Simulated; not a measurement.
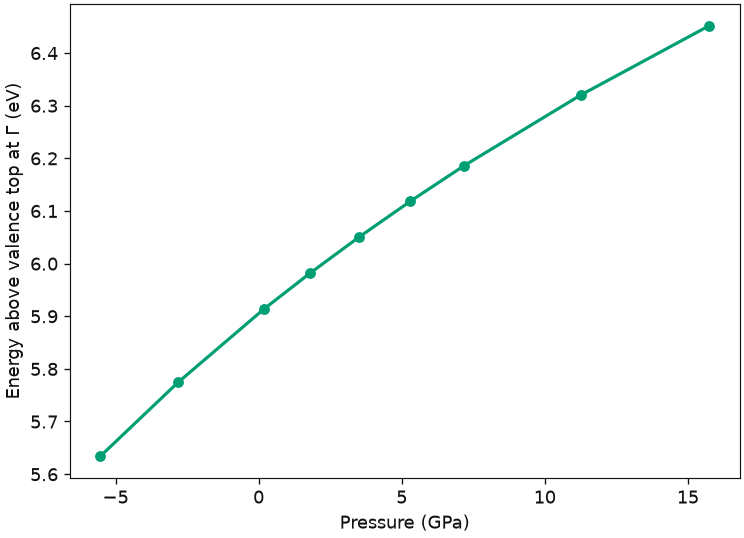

Lowest conduction level at Γ, counted from the valence-band top at Γ.

System: SiO₂, space group I-42d, 6 atoms in the primitive cell. The cell is scaled at fixed shape and fractional positions. At 14.07 Å³/atom, a = 4.748 Å, c = 7.488 Å (tetragonal axes). Method: PBE, all-electron LAPW, no spin polarisation, no spin-orbit coupling, 7×7×7 k mesh.

Question: How does this level move from −5.5 GPa to 15.7 GPa?

Answer: Γ rises by 0.82 eV.

Question: What is the pressure coefficient?

Answer: A straight line through the points has a slope of +38 at Γ (meV per GPa). The points bend away from straight lines by up to 0.05 eV, so these are means over the range.

The values:
| pressure | Γ (eV) | volume (Å³/atom) |
| --- | --- | --- |
| −5.5 GPa | 5.63 | 14.91 |
| −2.8 GPa | 5.77 | 14.63 |
| 0.2 GPa | 5.91 | 14.35 |
| 1.8 GPa | 5.98 | 14.21 |
| 3.5 GPa | 6.05 | 14.07 |
| 5.3 GPa | 6.12 | 13.93 |
| 7.2 GPa | 6.19 | 13.79 |
| 11.3 GPa | 6.32 | 13.51 |
| 15.7 GPa | 6.45 | 13.22 |

LDA, GGA and most meta-GGA functionals understate gaps. The usual form of SiO2 is α-quartz. A mesh with an odd division misses points of the zone boundary, where a smaller gap can lie.

Timing: 9 timed runs behind this (inputs of 6 atoms) needed 72 s to 2.9 min of wall time each (median 1.8 min), on 2 threads of Arm Neoverse V1 or Intel Xeon Platinum 8223CL (Skylake/Cascade Lake). Launch command: `dft run input.yaml --threads 2 --pin off --max-ram 6144MiB --backend cpu --events-out ev --progress --plain --runs-dir out`. The hosts were shared, and the program was a development build.
